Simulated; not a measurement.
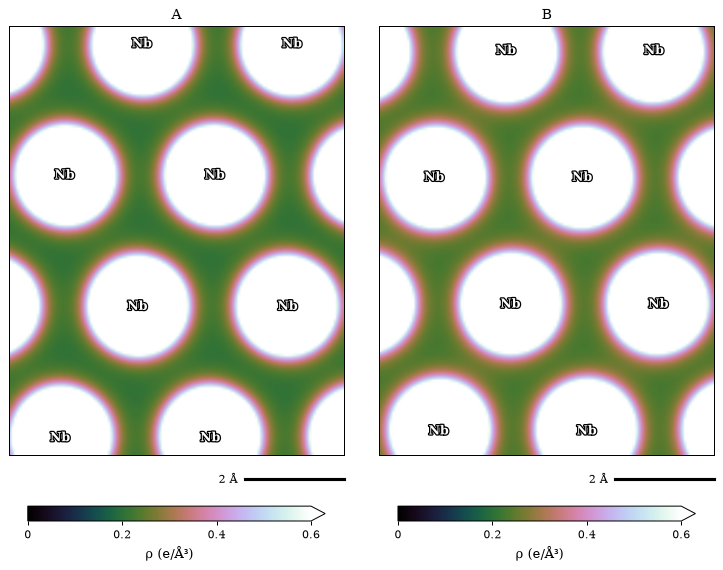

Nb. The valence charge density (pseudo) of two cells that differ in size and shape, on the (111) plane of each (indices in the axes of the calculation cell), at one length scale and on one colour scale; one has 18.6 and the other 20.1 Å³ an atom.

Space group I4/mmm; computed without spin polarisation.

These are results of an electronic-structure code, DFT PBEsol, scalar-relativistic, plane waves, PAW, not measurements.

The larger cell:

```yaml
crystal:
  lattice:
    - [0.00000, 2.17845, 2.11500]
    - [2.17845, 0.00000, 2.11500]
    - [2.17845, 2.17845, 0.00000]
  atoms:
    - { symbol: Nb, position: [0.00000, 0.00000, 0.00000] }
```

The smaller cell: a = 2.991 Å, b = 2.991 Å, c = 2.946 Å, α = 60.50°, β = 60.50°, γ = 59.00°.

Q: Which is the denser cell? Describe the effect of the change.

A: Panel B is the smaller cell, by 7 % in volume. From the larger cell to the smaller, the shortest Nb–Nb contact goes from 3.04 to 2.95 Å, and the density at its midpoint from 0.23 to 0.26 e/Å³; the pressure goes from −15 to −4.7 GPa.

Run times: of two timed runs behind this (PBEsol single point), the shorter took 11 s of wall time and the longer 12 s, on one thread of Arm Neoverse V1. Launch command: `dft run input.yaml --threads 1 --pin off --max-ram 2560MiB --backend cpu --events-out ev --progress --plain --runs-dir out`. The hosts were shared, and the program was a development build.
